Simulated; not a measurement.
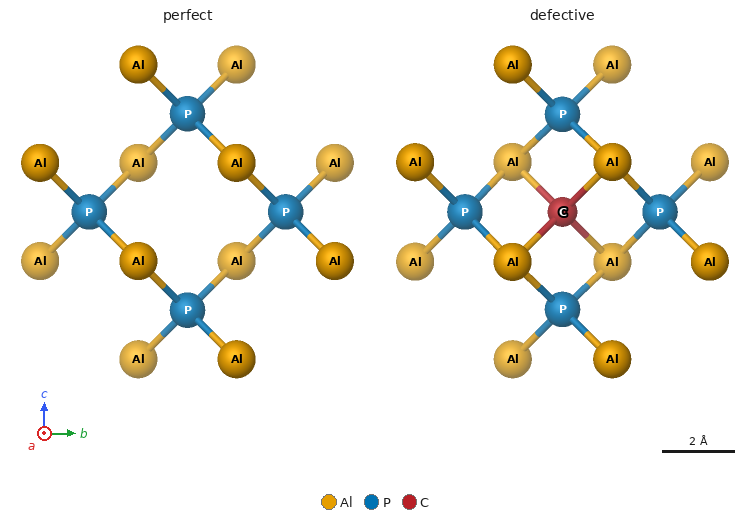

Left: perfect AlP. Right: the same region with one point defect, after relaxing the atoms in a supercell of 32 sites. The picture is a ball-and-stick view of the atoms within 6.0 Å of one point, in a slice 4.2 Å thick across the line of sight, seen along the a axis.

Method: DFT PBE, scalar-relativistic, plane waves, PAW. (plane-wave cutoff 420 eV; k-point mesh 3 × 3 × 3; occupations gaussian; smearing width 0.01 eV; no spin polarisation) The cell is small and the k-mesh coarse, so the numbers are rough. A uniform background neutralises the charged cell. The axes drawn are those of the host's conventional cell.

**What kind of defect was made?**

An extra carbon atom is put between the host's atoms (an interstitial).

The charge state of the cell is +2.

**What does the relaxation do around it?**

The C atom starts with 4 Al at 2.38 Å, 6 P at 2.75 Å around its place and ends with 4 Al at 2.42 Å, 6 P at 2.73 Å. Of the host's atoms, an aluminium atom moves furthest from its site, by 0.04 Å.

Wall-clock times, where recorded: PBE single point (32 atoms), 11 s; PBE relaxation (33 atoms), 48 s. They ran on 4 threads of Arm Neoverse V1. Each time covers all that its run computed. The machines were shared with other jobs. The program was a development build.
